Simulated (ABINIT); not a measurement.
HfB: positron calculation (part 1 of 2)

System: HfB (2 atoms in the cell).
Method: Kohn-Sham DFT of a periodic cell, LDA, JTH PAW LDA v2.0, no spin polarisation (ABINIT 10.8.3).

The structure derives from an entry of the Crystallography Open Database.

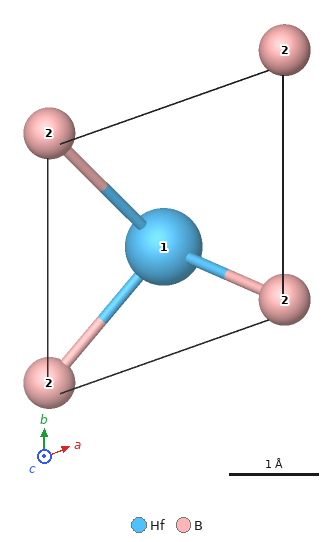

**Figure 1.** The input geometry (ball-and-stick view of the cell of the calculation, along the c axis; atoms are numbered from 1 in the order of the input). An atom can appear more than once, as a periodic image.

### Input
```
ndtset 2

pp_dirpath "./"
pseudos "Hf.LDA_PW-JTH.xml, B.LDA_PW-JTH.xml"

acell 6.1734202868 6.1734202868 6.1734202868
rprim
     0.0000000000     0.7071067812     0.7071067812
     0.7071067812     0.0000000000     0.7071067812
     0.7071067812     0.7071067812     0.0000000000
ntypat 2
znucl 72 5
natom 2
typat 1 2
chkprim 0
chksymtnons 0
tolsym 1.0e-6
xred
   0.4930353800   0.4416160100   0.5768039400
   0.0069646200   0.0583839900   0.9231960600

ecut 17.0
pawecutdg 34.0
pawovlp 30

ixc 7

nstep 80
nnsclo 3

iomode 3
prteig 0
prtebands 0
prtwf 0

kptopt1 1
ngkpt1 7 7 7
nshiftk1 1
shiftk1 0.0 0.0 0.0
nband1 12
occopt1 3
tsmear1 0.05 eV
tolvrs1 1.0e-10
prtden1 1

positron2 1
ixcpositron2 11
getden2 1
kptopt2 0
nkpt2 1
kpt2 0.0 0.0 0.0
nband2 1
occopt2 2
occ2 1.0
posocc2 1.0
toldfe2 1.0e-7
nline2 10
nnsclo2 2
optforces2 0
optstress2 0
prtden2 0
```

Command:
```bash
abinit run.abi > log 2>&1
```

### The program's output
```
.Version 10.8.3 of ABINIT
 DATASET    1 : space group P1 (#  1); Bravais aP (primitive triclinic)
================================================================================
 Values of the parameters that define the memory need for DATASET  1.
     intxc =       0    ionmov =       0      iscf =      17    lmnmax =      18
     lnmax =       6     mgfft =      24  mpssoang =       3    mqgrid =    3001
     natom =       2  nloc_mem =       2    nspden =       1   nspinor =       1
    nsppol =       1      nsym =       1    n1xccc =       1    ntypat =       2
    occopt =       3   xclevel =       1
       mpw =         567          nfft =       13824          nkpt =         172
 PAW method is used; the additional fine FFT grid is defined by:
   mgfftf=        36    nfftf =     46656
================================================================================
================================================================================

 DATASET    2 : space group P1 (#  1); Bravais aP (primitive triclinic)
================================================================================
 Values of the parameters that define the memory need for DATASET  2.
     intxc =       0    ionmov =       0      iscf =      17    lmnmax =      18
     lnmax =       6     mgfft =      24  mpssoang =       3    mqgrid =    3001
     natom =       2  nloc_mem =       2    nspden =       1   nspinor =       1
    nsppol =       1      nsym =       1    n1xccc =       1    ntypat =       2
    occopt =       2   xclevel =       1
       mpw =         269          nfft =       13824          nkpt =           1
 PAW method is used; the additional fine FFT grid is defined by:
   mgfftf=        36    nfftf =     46656
================================================================================
================================================================================

--------------------------------------------------------------------------------
------------- Echo of variables that govern the present computation ------------
--------------------------------------------------------------------------------
 -outvars: echo values of preprocessed input variables --------
            acell      6.1734202868E+00  6.1734202868E+00  6.1734202868E+00 Bohr
              amu      1.78490000E+02  1.08110000E+01
          chkprim           0
      chksymtnons           0
             ecut      1.70000000E+01 Hartree
           getden1          0
           getden2          1
                       outvar_i_n : Printing only first  50 k-points.
              ixc           7
      ixcpositron1          1
      ixcpositron2         11
           jdtset        1    2
                       outvar_i_n : Printing only first  50 k-points.
           kptopt1          1
           kptopt2          0
         kptrlatt        7    0    0      0    7    0      0    0    7
          kptrlen1     4.32139420E+01
          kptrlen2     3.00000000E+01
            natom           2
            nband1         12
            nband2          1
           ndtset           2
            ngfft          24      24      24
          ngfftdg          36      36      36
             nkpt1        172
             nkpt2          1
            nline1          4
            nline2         10
           nnsclo1          3
           nnsclo2          2
            nstep          80
             nsym           1
           ntypat           2
                       prtocc : prtvol=0, do not print more k-points.
           occopt1          3
           occopt2          2
        optforces1          2
        optforces2          0
        optstress1          1
        optstress2          0
        pawecutdg      3.40000000E+01 Hartree
          pawovlp      3.0000000000E+01
         positron1          0
         positron2          1
           prtden1          1
           prtden2          0
        prtebands           0
           prteig           0
            prtwf           0
            rprim      0.0000000000E+00  7.0710678120E-01  7.0710678120E-01
                       7.0710678120E-01  0.0000000000E+00  7.0710678120E-01
                       7.0710678120E-01  7.0710678120E-01  0.0000000000E+00
           shiftk1     0.00000000E+00  0.00000000E+00  0.00000000E+00
           shiftk2     5.00000000E-01  5.00000000E-01  5.00000000E-01
          spgroup           1
           toldfe1     0.00000000E+00 Hartree
           toldfe2     1.00000000E-07 Hartree
           tolsym      1.00000000E-06
           tolvrs1     1.00000000E-10
           tolvrs2     0.00000000E+00
           tsmear1     1.83746611E-03 Hartree
           tsmear2     1.00000000E-02 Hartree
            typat      1  2
           useylm           1
                       outvars : Printing only first  50 k-points.
           xangst      2.3525500830E+00  2.4713288276E+00  2.1590447095E+00
                       2.2674499140E+00  2.1486711694E+00  1.5095528900E-01
            xcart      4.4456753543E+00  4.6701346512E+00  4.0800031945E+00
                       4.2848593417E+00  4.0604000448E+00  2.8526415347E-01
             xred      4.9303538000E-01  4.4161601000E-01  5.7680394000E-01
                       6.9646200000E-03  5.8383990000E-02  9.2319606000E-01
            znucl       72.00000    5.00000

================================================================================

 chkinp: Checking input parameters for consistency, jdtset=   1.

 chkinp: Checking input parameters for consistency, jdtset=   2.

================================================================================
== DATASET  1 ==================================================================

--- !DatasetInfo
iteration_state: {dtset: 1, }
dimensions: {natom: 2, nkpt: 172, mband: 12, nsppol: 1, nspinor: 1, nspden: 1, mpw: 567, }
cutoff_energies: {ecut:  17.0, pawecutdg:  34.0, }
electrons: {nelect:   1.50000000E+01, charge:   0.00000000E+00, occopt:   3.00000000E+00, tsmear:   1.83746611E-03, }
meta: {optdriver: 0, ionmov: 0, optcell: 0, iscf: 17, paral_kgb: 0, }
...

 Exchange-correlation functional for the present dataset will be:
  LDA: Perdew-Wang 92 LSD fit to Ceperley-Alder data - ixc=7
  J.P.Perdew and Y.Wang, PRB 45, 13244 (1992)

 Real(R)+Recip(G) space primitive vectors, cartesian coordinates (Bohr,Bohr^-1):
 R(1)=  0.0000000  4.3652673  4.3652673  G(1)= -0.1145405  0.1145405  0.1145405
 R(2)=  4.3652673  0.0000000  4.3652673  G(2)=  0.1145405 -0.1145405  0.1145405
 R(3)=  4.3652673  4.3652673  0.0000000  G(3)=  0.1145405  0.1145405 -0.1145405
 Unit cell volume ucvol=  1.6636522E+02 bohr^3
 Angles (23,13,12)=  6.00000000E+01  6.00000000E+01  6.00000000E+01 degrees

 Coarse grid specifications (used for wave-functions):

 getcut: wavevector=  0.0000  0.0000  0.0000  ngfft=  24  24  24
         ecut(hartree)=     17.000   => boxcut(ratio)=   2.09457

 Fine grid specifications (used for densities):

 getcut: wavevector=  0.0000  0.0000  0.0000  ngfft=  36  36  36
         ecut(hartree)=     34.000   => boxcut(ratio)=   2.22163

 getcut : COMMENT -
  Note that boxcut > 2.2 ; recall that boxcut=Gcut(box)/Gcut(sphere) = 2
  is sufficient for exact treatment of convolution.
  Such a large boxcut is a waste : you could raise ecut
  e.g. ecut=   41.953005 Hartrees makes boxcut=2

--- Pseudopotential description ------------------------------------------------
- pspini: atom type   1  psp file is ./Hf.LDA_PW-JTH.xml
 Pseudopotential format is: paw10
 basis_size (lnmax)=  6 (lmn_size= 18), orbitals=   0   0   1   1   2   2
 Spheres core radius: rc_sph= 2.41119446
 Shapefunction is SIN type: shapef(r)=[sin(pi*r/rshp)/(pi*r/rshp)]**2
 Radius for shape functions =  2.41119446
 Compensation charge density is not taken into account in XC energy/potential

- pspini: atom type   2  psp file is ./B.LDA_PW-JTH.xml
 Pseudopotential format is: paw10
 basis_size (lnmax)=  4 (lmn_size=  8), orbitals=   0   0   1   1
 Spheres core radius: rc_sph= 1.70616958
 Shapefunction is SIN type: shapef(r)=[sin(pi*r/rshp)/(pi*r/rshp)]**2
 Radius for shape functions =  1.40269776
 Compensation charge density is not taken into account in XC energy/potential

   1.43187985E+03                                ecore*ucvol(ha*bohr**3)
--------------------------------------------------------------------------------

================================================================================

--- !BeginCycle
iteration_state: {dtset: 1, }
solver: {iscf: 17, nstep: 80, nline: 4, wfoptalg: 10, }
tolerances: {tolvrs: 1.00E-10, }
...

     iter   Etot(hartree)      deltaE(h)  residm     nres2
 ETOT  1  -53.169525639405    -5.317E+01 2.714E-01 1.006E+01
 ETOT  2  -53.142358549403     2.717E-02 2.702E-02 2.811E-01
 ETOT  3  -53.141254985979     1.104E-03 3.479E-03 2.672E-02
 ETOT  4  -53.141200680077     5.431E-05 9.140E-04 2.964E-04
 ETOT  5  -53.141200137641     5.424E-07 4.543E-04 6.257E-06
 ETOT  6  -53.141200123569     1.407E-08 5.557E-04 1.317E-07
 ETOT  7  -53.141200123429     1.405E-10 1.598E-04 3.139E-09
 ETOT  8  -53.141200123414     1.464E-11 1.463E-04 4.118E-11

 At SCF step    8       nres2   =  4.12E-11 < tolvrs=  1.00E-10 =>converged.

 Cartesian components of stress tensor (hartree/bohr^3)
  sigma(1 1)= -4.64332419E-04  sigma(3 2)= -5.30393693E-04
  sigma(2 2)= -1.52942410E-03  sigma(3 1)= -1.53621505E-04
  sigma(3 3)= -1.38816155E-03  sigma(2 1)=  1.63971075E-04

--- !ResultsGS
iteration_state: {dtset: 1, }
comment   : Summary of ground state results
lattice_vectors:
- [  0.0000000,   4.3652673,   4.3652673, ]
- [  4.3652673,   0.0000000,   4.3652673, ]
- [  4.3652673,   4.3652673,   0.0000000, ]
lattice_lengths: [   6.17342,    6.17342,    6.17342, ]
lattice_angles: [ 60.000,  60.000,  60.000, ] # degrees, (23, 13, 12)
lattice_volume:   1.6636522E+02
convergence: {deltae:  1.464E-11, res2:  4.118E-11, residm:  1.463E-04, diffor: null, }
etotal    :  -5.31412001E+01
entropy   :   0.00000000E+00
fermie    :  -1.71547500E-02
cartesian_stress_tensor: # hartree/bohr^3
- [ -4.64332419E-04,   1.63971075E-04,  -1.53621505E-04, ]
- [  1.63971075E-04,  -1.52942410E-03,  -5.30393693E-04, ]
- [ -1.53621505E-04,  -5.30393693E-04,  -1.38816155E-03, ]
pressure_GPa:   3.3166E+01
xred      :
- [  4.9304E-01,   4.4162E-01,   5.7680E-01, Hf]
- [  6.9646E-03,   5.8384E-02,   9.2320E-01,  B]
cartesian_forces: # hartree/bohr
- [ -1.11932320E-02,  -7.89921973E-02,   6.99775967E-02, ]
- [  1.11932320E-02,   7.89921973E-02,  -6.99775967E-02, ]
force_length_stats: {min:   1.06122192E-01, max:   1.06122192E-01, mean:   1.06122192E-01, }
...

 Integrated electronic density in atomic spheres:
 ------------------------------------------------
 Atom  Sphere_radius  Integrated_density
    1        2.41119          9.92316178
    2        1.70617          1.92630510

================================================================================

 ----iterations are completed or convergence reached----

 Mean square residual over all n,k,spin=   17.078E-08; max=  14.635E-05
 reduced coordinates (array xred) for    2 atoms
       0.493035380000      0.441616010000      0.576803940000
       0.006964620000      0.058383990000      0.923196060000
 rms dE/dt=  2.7226E-01; max dE/dt=  3.9370E-01; dE/dt below (all hartree)
    1       0.039360920942     -0.256611503022      0.393703093155
    2      -0.039341362249      0.256607432571     -0.393663926609

 cartesian coordinates (angstrom) at end:
    1      2.35255008296242     2.47132882758479     2.15904470948889
    2      2.26744991401804     2.14867116939567     0.15095528900134
```

Run time: the ABINIT run behind this (2 atoms in its input) took 35 s (wall time) on one thread of Intel Xeon 6975P-C (Granite Rapids). The host was shared, so the time is rough.
